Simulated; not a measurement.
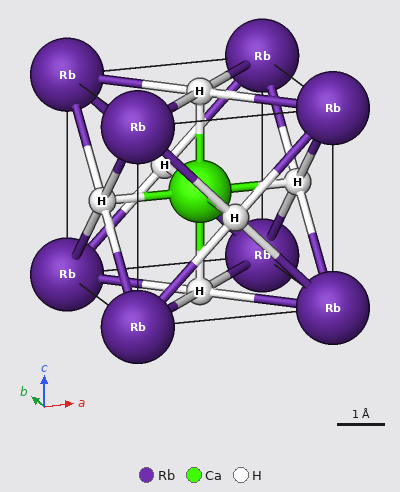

*The structure as given in the input (ball-and-stick view of the cell of the calculation, seen slightly off an axis).*

# RbCaH3: single-point calculation

The run: single-point calculation of RbCaH3 (Pm-3m, 5 atoms in the cell). Method and program: DFT r2SCAN, scalar-relativistic, plane waves, PAW, no spin polarisation.

The structure derives from an entry of the Crystallography Open Database. It belongs to a series of runs on one base structure; here: volume × 0.94.

### The program's output
```
Engine: dft, x86_64-unknown-linux-gnu
Pseudopotentials: kind: paw
Pseudopotential: Rb, paw, valence charge 9, recommended cutoff 500 eV (meta_gga), Rb.paw
Pseudopotential: Ca, paw, valence charge 10, recommended cutoff 500 eV (meta_gga), Ca.paw
Pseudopotential: H, paw, valence charge 1, recommended cutoff 500 eV (meta_gga), H.paw
Functional definition: r2SCAN
  parameter k0 = 0.174
  parameter k1 = 0.065
  parameter a1 = 4.9479
  exchange = r2scan_x(k0 = k0, k1 = k1, a1 = a1)
  correlation = r2scan_c
Crystal: 5 atoms, lattice volume = 86.636 Å³
Basis set: ecut = 500 eV, 2205 PW (Γ), exchange–correlation on 144×144×144 points (64 copies of the dense FFT grid, shifted against one another)
Bands: 16, of which v1, the nominal top of the filled ones, is band 11 counted from 1 (10 counted from 0)
Symmetry: 48 space group operations
Space group: Pm-3m (ITA 221), of the structure as read, at distance tolerance 4.4e-5 Å
k-points: 20 of 216
Non-local potential: Rb, projectors of the file, l = 0: 3, l = 1: 2, l = 2: 2
Non-local potential: Ca, projectors of the file, l = 0: 3, l = 1: 2, l = 2: 2
Non-local potential: H, projectors of the file, l = 0: 2, l = 1: 1
PAW form: soft (Blöchl's): semilocal exchange-correlation on the pseudo side does not see the compensation charge
PAW frozen core: Rb, regenerated for the run's functional (the file was generated under x = pbe(κ = 0.804, μ = 0.2195149727645171), c = pbe(β = 0.06672455060314922))
PAW frozen core: Ca, regenerated for the run's functional (the file was generated under x = pbe(κ = 0.804, μ = 0.2195149727645171), c = pbe(β = 0.06672455060314922))
PAW one-centre angular grid: Rb, 302 points (default); XC on 160 Gauss nodes
PAW one-centre angular grid: Ca, 302 points (default); XC on 160 Gauss nodes
PAW one-centre angular grid: H, 302 points (default); XC on 160 Gauss nodes
Initial density: superposition of atomic densities (neutral atoms: chi_scale 0, normalization atom), corrected by the library's trained network
Initial wavefunctions: pseudopotential atomic-orbital guess
Functional: x = r2scan, c = r2scan; τ floored in thin density (d = 2e-4 eV/Å³)
SCF iter   1: F=—  HF=-5149.935642 eV  |F-HF|=—  |Δ(HF+E_count)|=         —  Δρ=4.35e-3  dr2=1.09e-2  dr2_τ=7.84e-3  ethr=1.77e-3  ⟨swp⟩=8.2  Hψ=2210  notcnv=0
preconditioner: auto → Resta (q_TF=auto, 2.171 Å⁻¹)  ε∞=2.4  [insulator: Δε(μ)=3.715 eV  Ē_g=11.503 eV  σ=0.020 eV  W_gap=1.00  n_scr=18 (ndim 8)  ℏωp=13.8 eV  f_vac=0.000  D(μ)=0.00/eV (n_scr^D=0)  ε∞_Penn≈2.4]
SCF iter   2: F=—  HF=-5149.963431 eV  |F-HF|=—  |Δ(HF+E_count)|=   2.78e-2  Δρ=2.29e-3  dr2=3.22e-3  dr2_τ=1.83e-4  ethr=4.97e-5  ⟨swp⟩=3.0  Hψ=863  notcnv=0  defer=20
SCF iter   3: F=—  HF=-5149.963586 eV  |F-HF|=—  |Δ(HF+E_count)|=   1.55e-4  Δρ=3.67e-4  dr2=6.26e-5  dr2_τ=2.22e-5  ethr=1.46e-5  ⟨swp⟩=2.4  Hψ=580  notcnv=0
automatic band count: iteration 3 solves 15 bands in place of 16: the levels show a gap, and the empty bands left out lie too high to hold charge; the band table lists the bands solved (type scf.n_extra_bands for more)
SCF iter   4: F=—  HF=-5149.963646 eV  |F-HF|=—  |Δ(HF+E_count)|=   5.96e-5  Δρ=1.22e-4  dr2=6.24e-6  dr2_τ=6.17e-7  ethr=2.85e-7  ⟨swp⟩=3.0  Hψ=519  notcnv=0
SCF iter   5: F=—  HF=-5149.963652 eV  |F-HF|=—  |Δ(HF+E_count)|=   6.55e-6  Δρ=1.67e-5  dr2=2.24e-7  dr2_τ=1.68e-8  ethr=2.84e-8  ⟨swp⟩=2.0  Hψ=420  notcnv=0
SCF iter   6: F=-5149.963652 eV  HF=-5149.963652 eV  |F-HF|=1.27e-9  |Δ(HF+E_count)|=  9.28e-11  Δρ=2.35e-6  dr2=3.49e-9  dr2_τ=4.90e-10  ethr=4.55e-10  ⟨swp⟩=5.9  Hψ=1464  notcnv=0
SCF 1 converged in 6 iterations: F = -5149.963652 eV  dr2 = 3.49e-9
  greatest PAW one-centre occupation: 0.995 electrons in one spin orbital (limit 2), on the Ca atom at site 1 (counted from 0), in its partial waves of l = 0
SCF converged after 6 iterations
Free energy (F): -5149.963652 eV
Harris-Foulkes:  -5149.963652 eV  (|F-HF|=1.27e-9)
Internal energy: -5149.963652 eV  (E = F + TS)
E sigma→0 (E₀):  -5149.963652 eV
Fermi energy:    4.159210 eV
--- Per-component energies (eV) ---
  E_band       = -262.593088
  E_kinetic    = 513.439988
  E_local      = -1371.588894  (includes V_loc(G=0)·N_el)
  E_nonlocal   = 239.496549
  E_hartree    = 409.767230
  E_xc         = -290.038078
  E_vxc        = -383.949398  (∫ρ·V_xc dr)
  E_paw        = -3500.098484  (= ΣΔE_a)
  E_vpaw       = -100.715500  (= ΣTr[D̂ρ^β])
  E_aug_tail   = -0.001227  (compensation charges beyond the density's cutoff)
  E_vtau       = 21.191467  (kinetic-family band-sum trace: ∫τ·v_τ [+ j·A + Jᵃ·Aᵃ] dr)
  E_ewald      = -1150.573142
  E_core_change = -0.367593  (= ΣΔE_core)
  E_smearing   = -0.000000  (= −TS)
  E_closure    = 0.000000  (closes the sum)
  Σ components = -5149.963652   (vs F -5149.963652, Δ=0.00e0)
--- Forces (eV/Å), atoms counted from 1 ---
  atom   1  Rb    -0.00000000     0.00000000    -0.00000000
  atom   2  Ca     0.00000000    -0.00000000     0.00000000
  atom   3  H      0.00000000     0.00000000    -0.00000000
  atom   4  H      0.00000000    -0.00000000    -0.00000000
  atom   5  H      0.00000000     0.00000000     0.00000000
  max |Σ_I F_I| component: 8.45e-29 eV/Å
--- Stress (GPa, compression-positive) ---
        1.744923      -0.000000       0.000000
        0.000000       1.744923       0.000000
       -0.000000       0.000000       1.744923
  P = ⅓ Tr σ = 1.7449 GPa (17.449 kbar)
--- Band table (eV; the first three rows and the last of 20) ---
  k-point 0: bands = ["-37.4317", "-23.8009", "-17.5789", "-17.5789", "-17.5789", "-7.2912", "-7.2912", "-7.2912", "-0.5702", "1.7914", "1.7914", "9.2962", "9.2962", "9.2962", "10.5670"]
  k-point 1: bands = ["-37.4313", "-23.7989", "-17.5900", "-17.5783", "-17.5783", "-7.3563", "-7.2875", "-7.2875", "-0.3252", "1.8391", "1.8500", "9.1271", "9.1271", "9.3733", "9.8253"]
  k-point 2: bands = ["-37.4305", "-23.7948", "-17.6119", "-17.5772", "-17.5772", "-7.4810", "-7.2799", "-7.2799", "0.2847", "1.7973", "1.9748", "8.8519", "8.8519", "9.1218", "9.1814"]
  k-point 19: bands = ["-37.4273", "-23.7757", "-17.6198", "-17.6198", "-17.6198", "-7.4403", "-7.4403", "-7.4403", "2.0464", "2.0464", "2.0464", "7.4072", "7.4072", "7.4072", "9.2518"]
```

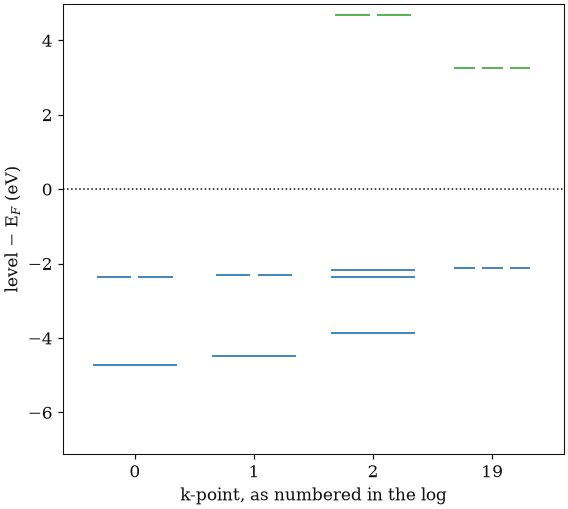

*Kohn–Sham levels near the Fermi level (dotted) at the few k-points that the log prints; levels within 0.02 eV of each other stand side by side.*

Among these points the highest filled and lowest empty levels are 5.36 eV apart; the gap on the full mesh, 3.72 eV, has an edge at a point that isn't printed.

This output came from the following input.

### Input file
```yaml
crystal:
  lattice:
    - [4.4248620511, 0.0, 0.0]
    - [0.0, 4.4248620511, 0.0]
    - [0.0, 0.0, 4.4248620511]
  atoms:
    - { symbol: Rb, position: [0.0, 0.0, 0.0] }
    - { symbol: Ca, position: [0.5, 0.5, 0.5] }
    - { symbol: H, position: [0.0, 0.5, 0.5] }
    - { symbol: H, position: [0.5, 0.0, 0.5] }
    - { symbol: H, position: [0.5, 0.5, 0.0] }
basis:
  ecutwfc: 500
kpoints:
  mp_grid: { grid: [6, 6, 6] }
hamiltonian:
  xc: r2scan
scf:
  occupations: { method: gaussian, width: 0.02 }
output:
  forces: true
  stress: true
  eigenvalues: true
```

Launch command:
```bash
dft run input.yaml --threads 1 --pin off --max-ram 2560MiB --backend cpu --events-out ev --progress --plain --runs-dir out
```

### Key numbers

| quantity | value |
| --- | --- |
| outcome | converged |
| space group (tolerance 0.01 Å) | Pm-3m (221) |
| electrons treated | 22 |
| free energy | −5149.9637 eV |
| Fermi energy | 4.159 eV |
| gap on the k-point mesh | 3.72 eV |
| pressure | 1.74 GPa |
| largest force (length of the vector) | under 0.001 eV/Å |
| hardware | 1 thread of AMD EPYC (Zen 3), 189 GiB of memory available, shared host |
| wall time | 23 s (CPU time 11 s; the host was busy) |
| peak memory | 0.54 GiB |
